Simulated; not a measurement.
# WN2: a changed input and its effect

System: WN2 (slab, 15 atoms in the cell).
Method of the first run: DFT PBEsol, spin-orbit coupling, plane waves, PAW.

The structure derives from an entry of the Crystallography Open Database. Text and figures count atoms from 1; the logs count them from 0 in places.

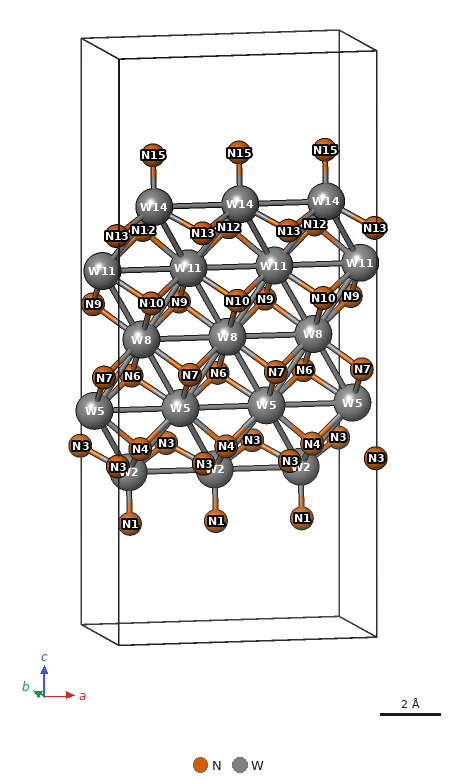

**Figure 1.** The input geometry (ball-and-stick view of the 3 × 1 repeat of the cell, with the vacuum cut short, seen slightly off an axis; atoms are numbered from 1 in the order of the input). An atom can appear more than once, as a periodic image.

### The input, the first run
```yaml
crystal:
  lattice:
    - [2.9919865448, 0.0, 0.0]
    - [0.0, 5.4371901715, 0.0]
    - [0.0, 0.0, 27.444471986]
  atoms:
    - { symbol: "N", position: [0.5, -0.1475758018, 0.2627656311] }
    - { symbol: W, position: [0.5, 0.8871592725, 0.3261206036] }
    - { symbol: "N", position: [0.0, 1.0296313374, 0.3570595203] }
    - { symbol: "N", position: [0.5, 0.5782835204, 0.3628478628] }
    - { symbol: W, position: [0.0, 0.6513233429, 0.4102983283] }
    - { symbol: "N", position: [0.5, 0.8082989798, 0.4483170902] }
    - { symbol: "N", position: [0.0, 0.3999262462, 0.4581995792] }
    - { symbol: W, position: [0.5, 0.5458773931, 0.5000105774] }
    - { symbol: "N", position: [0.0, 0.6917765369, 0.541818407] }
    - { symbol: "N", position: [0.5, 0.2833166287, 0.5516923984] }
    - { symbol: W, position: [0.0, 0.4402753931, 0.589700049] }
    - { symbol: "N", position: [0.5, 0.5132489859, 0.6371595569] }
    - { symbol: "N", position: [0.0, 0.0619179071, 0.6429175454] }
    - { symbol: W, position: [0.5, 0.2043329993, 0.6738676963] }
    - { symbol: "N", position: [0.5, 1.2389820591, 0.7372251542] }
basis:
  ecutwfc: 420
kpoints:
  mp_grid: { grid: [12, 7, 1] }
  band_path:
    path: [[0.5, 0, 0], [0, 0, 0], [0, 0.5, 0], [0.5, 0.5, 0], [0, 0, 0]]
    npoints: 12
hamiltonian:
  xc: pbesol
scf:
  occupations: { method: gaussian, width: 0.05 }
  n_extra_bands: 72
output:
  forces: true
  eigenvalues: true
  populations: true
  fatbands: true
  write_density: true
  write_potential: true
  elf: true
  volumetric_format: npy
magnetization:
  noncollinear: true
  spin_orbit: true
efield:
  axis: 3
  dipole_correction: true
  ramp_width: 0.04
```

Command:
```bash
dft run input.yaml --threads 4 --pin off --max-ram 9216MiB --backend cpu --events-out ev --progress --plain --runs-dir out
```

Hardware: 4 threads of Arm Neoverse V1, 24 GiB of memory available, shared host.

### Output, shortened to warnings, some set-up lines, iterations and results (the first run)
```
WARN: The output density's exchange-correlation potential varies sharply where the density is thin. Do not read a vacuum level from v_tot or v_xc, or from such a field of the output density. On a cell that repeats whose density bears no net charge and no dipole along the vacuum's axis use v_es (v_loc + v_h of the components); under efield.dipole_correction with no amplitude use v_es + v_field, …
Basis set: ecut = 420 eV, 8645 PW (Γ), exchange–correlation on 40×80×384 points (8 copies of the dense FFT grid, shifted against one another)
Symmetry: 2 space group operations + 2 with time reversal
k-points: 28 of 84 (time reversal used)
Initial density: superposition of atomic densities (neutral atoms: chi_scale 0, normalization atom)
[...]
SCF iter   1: F=—  HF=-55203.815681 eV  |F-HF|=—  |Δ(HF+E_count)|=         —  Δρ=1.27e-1  dr2=1.16e2  dr2_m=0.00e0 (ungated)  ethr=3.10e-3  |M|=0.00e0 ∫|m|=0.00e0 μB  …
SCF iter   2: F=—  HF=-55203.032039 eV  |F-HF|=—  |Δ(HF+E_count)|=   7.84e-1  Δρ=1.34e-1  dr2=8.15e2  dr2_m=0.00e0 (ungated)  ethr=3.10e-3  |M|=0.00e0 ∫|m|=0.00e0 μB  …
SCF iter   3: F=—  HF=-55191.425867 eV  |F-HF|=—  |Δ(HF+E_count)|=    1.16e1  Δρ=8.26e-2  dr2=6.23e1  dr2_m=0.00e0 (ungated)  ethr=3.10e-3  |M|=0.00e0 ∫|m|=0.00e0 μB  …
SCF iter   4: F=—  HF=-55185.747075 eV  |F-HF|=—  |Δ(HF+E_count)|=    5.68e0  Δρ=4.04e-2  dr2=3.20e1  dr2_m=0.00e0 (ungated)  ethr=3.10e-3  |M|=0.00e0 ∫|m|=0.00e0 μB  …
SCF iter   5: F=—  HF=-55183.281406 eV  |F-HF|=—  |Δ(HF+E_count)|=    2.47e0  Δρ=1.68e-2  dr2=8.65e-1  dr2_m=0.00e0 (ungated)  ethr=3.10e-3  |M|=0.00e0 ∫|m|=0.00e0 μB  …
[... 5 lines ...]
SCF iter  11: F=—  HF=-55183.145949 eV  |F-HF|=—  |Δ(HF+E_count)|=   4.02e-6  Δρ=4.23e-5  dr2=1.95e-5  dr2_m=0.00e0 (ungated)  ethr=9.85e-8  |M|=0.00e0 ∫|m|=0.00e0 μB  …
SCF iter  12: F=—  HF=-55183.145951 eV  |F-HF|=—  |Δ(HF+E_count)|=   2.01e-6  Δρ=2.24e-5  dr2=7.88e-6  dr2_m=0.00e0 (ungated)  ethr=1.62e-8  |M|=0.00e0 ∫|m|=0.00e0 μB  …
SCF iter  13: F=—  HF=-55183.145951 eV  |F-HF|=—  |Δ(HF+E_count)|=   1.32e-7  Δρ=1.10e-5  dr2=1.97e-6  dr2_m=0.00e0 (ungated)  ethr=6.57e-9  |M|=0.00e0 ∫|m|=0.00e0 μB  …
SCF iter  14: F=-55183.145951 eV  HF=-55183.145951 eV  |F-HF|=4.97e-8  |Δ(HF+E_count)|=   7.62e-8  Δρ=3.82e-6  dr2=8.76e-8  dr2_m=0.00e0 (ungated)  ethr=8.33e-11  |M|=0.00e0 …
SCF 1 converged in 14 iterations: F = -55183.145951 eV  dr2 = 8.76e-8
NSCF: frozen V_eff on 49 k-points
efield: sawtooth ramp at fractional position 0.9800 (kept from the solve that this one continues, or follows in the run), width 0.0400; the density the first Hamiltonian is built on has a dipole p = -0.000 e·Å; the dipole correction subtracts the counter field D = -4.42e-6 V/Å, which shifts the + …
[...]
```

The input of the second run differs as follows (lines with − go, lines with + come):
```diff
-  n_extra_bands: 72
+  n_extra_bands: 36
-magnetization:
-  noncollinear: true
-  spin_orbit: true
```

Predict how the results change.

Spin–orbit coupling is switched off. The total energies belong to different models, so their difference says nothing on which is more stable or more accurate. The largest force goes from 0.071 to 0.014 eV/Å. The SCF takes 10 iterations against 14. On the same kind of shared host the second run took about 0.1 times as long.

### Output, shortened to warnings, some set-up lines, iterations and results (the second run)
```
WARN: The output density's exchange-correlation potential varies sharply where the density is thin. Do not read a vacuum level from v_tot or v_xc, or from such a field of the output density. On a cell that repeats whose density bears no net charge and no dipole along the vacuum's axis use v_es (v_loc + v_h of the components); under efield.dipole_correction with no amplitude use v_es + v_field, …
Basis set: ecut = 420 eV, 8645 PW (Γ), exchange–correlation on 40×80×384 points (8 copies of the dense FFT grid, shifted against one another)
Symmetry: 2 space group operations
k-points: 28 of 84 (time reversal used)
Initial density: superposition of atomic densities (neutral atoms: chi_scale 0, normalization atom), corrected by the library's trained network
[...]
SCF iter   1: F=—  HF=-55062.788693 eV  |F-HF|=—  |Δ(HF+E_count)|=         —  Δρ=1.78e-2  dr2=2.01e0  ethr=1.77e-3  p=-0.000 e·Å  D=-1.79e-5 V/Å  ΔV_dip=0.00 eV  …
SCF iter   2: F=—  HF=-55062.916290 eV  |F-HF|=—  |Δ(HF+E_count)|=   1.28e-1  Δρ=2.05e-2  dr2=2.22e0  ethr=1.68e-3  p=0.000 e·Å  D=5.77e-5 V/Å  ΔV_dip=-0.00 eV  …
SCF iter   3: F=—  HF=-55062.527230 eV  |F-HF|=—  |Δ(HF+E_count)|=   3.89e-1  Δρ=3.42e-3  dr2=5.87e-2  ethr=1.68e-3  p=0.000 e·Å  D=5.05e-6 V/Å  ΔV_dip=-0.00 eV  …
SCF iter   4: F=—  HF=-55062.521492 eV  |F-HF|=—  |Δ(HF+E_count)|=   5.74e-3  Δρ=1.44e-3  dr2=1.44e-2  ethr=4.89e-5  p=-0.000 e·Å  D=-8.52e-6 V/Å  ΔV_dip=0.00 eV  …
SCF iter   5: F=—  HF=-55062.519794 eV  |F-HF|=—  |Δ(HF+E_count)|=   1.70e-3  Δρ=3.47e-4  dr2=1.66e-3  ethr=1.20e-5  p=-0.000 e·Å  D=-5.82e-7 V/Å  ΔV_dip=0.00 eV  …
SCF iter   6: F=—  HF=-55062.519872 eV  |F-HF|=—  |Δ(HF+E_count)|=   7.78e-5  Δρ=1.69e-4  dr2=2.78e-4  ethr=1.38e-6  p=-0.000 e·Å  D=-6.08e-6 V/Å  ΔV_dip=0.00 eV  …
SCF iter   7: F=—  HF=-55062.519882 eV  |F-HF|=—  |Δ(HF+E_count)|=   1.05e-5  Δρ=1.02e-4  dr2=1.01e-4  ethr=2.32e-7  p=-0.000 e·Å  D=-5.72e-6 V/Å  ΔV_dip=0.00 eV  …
SCF iter   8: F=—  HF=-55062.519874 eV  |F-HF|=—  |Δ(HF+E_count)|=   8.61e-6  Δρ=4.82e-5  dr2=1.71e-5  ethr=8.38e-8  p=-0.000 e·Å  D=-6.99e-6 V/Å  ΔV_dip=0.00 eV  …
SCF iter   9: F=—  HF=-55062.519719 eV  |F-HF|=—  |Δ(HF+E_count)|=   1.55e-4  Δρ=1.44e-5  dr2=1.53e-6  ethr=1.42e-8  p=-0.000 e·Å  D=-6.44e-6 V/Å  ΔV_dip=0.00 eV  …
SCF iter  10: F=-55062.519720 eV  HF=-55062.519720 eV  |F-HF|=4.25e-7  |Δ(HF+E_count)|=   4.19e-7  Δρ=3.85e-6  dr2=5.98e-8  ethr=8.33e-11  p=-0.000 e·Å  D=-7.09e-6 V/Å  …
SCF 1 converged in 10 iterations: F = -55062.519720 eV  dr2 = 5.98e-8
NSCF: frozen V_eff on 49 k-points
efield: sawtooth ramp at fractional position 0.9800 (kept from the solve that this one continues, or follows in the run), width 0.0400; the density the first Hamiltonian is built on has a dipole p = -0.000 e·Å; the dipole correction subtracts the counter field D = -7.09e-6 V/Å, which shifts the + …
[...]
```

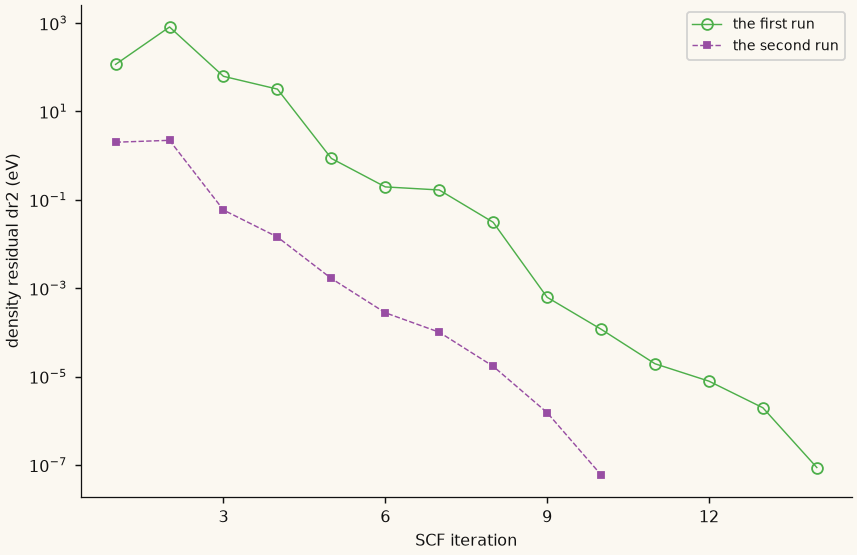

**Figure 2.** Convergence of the two runs: density residual dr2 against the SCF iteration. The first run takes 14 iterations in all, and the second run takes 10.

### The two runs side by side

| quantity | the first run | the second run |
| --- | --- | --- |
| outcome | converged | converged |
| free energy per atom (eV) | −3678.8764 | −3670.8346 |
| energy per atom, smearing taken to zero (eV) | −3678.8762 | −3670.8344 |
| gap on the mesh (eV) | 0.00 | 0.00 |
| net moment of the cell (μB) | 0.00 | – |
| absolute moment of the cell (μB) | 0.00 | – |
| work function (eV) | 8.18 | 8.20 |
| largest force (eV/Å) | 0.071 | 0.014 |
| SCF iterations | 14 | 10 |
| irreducible k-points | 28 | 28 |
| plane waves at Γ | 8645 | 8645 |
| wall time (shared host) | 27 min | 2.8 min |

For both runs: Warnings: the exchange-correlation potential is rough where the density is thin. For the second run: Spin–orbit coupling is left out, which matters for W.
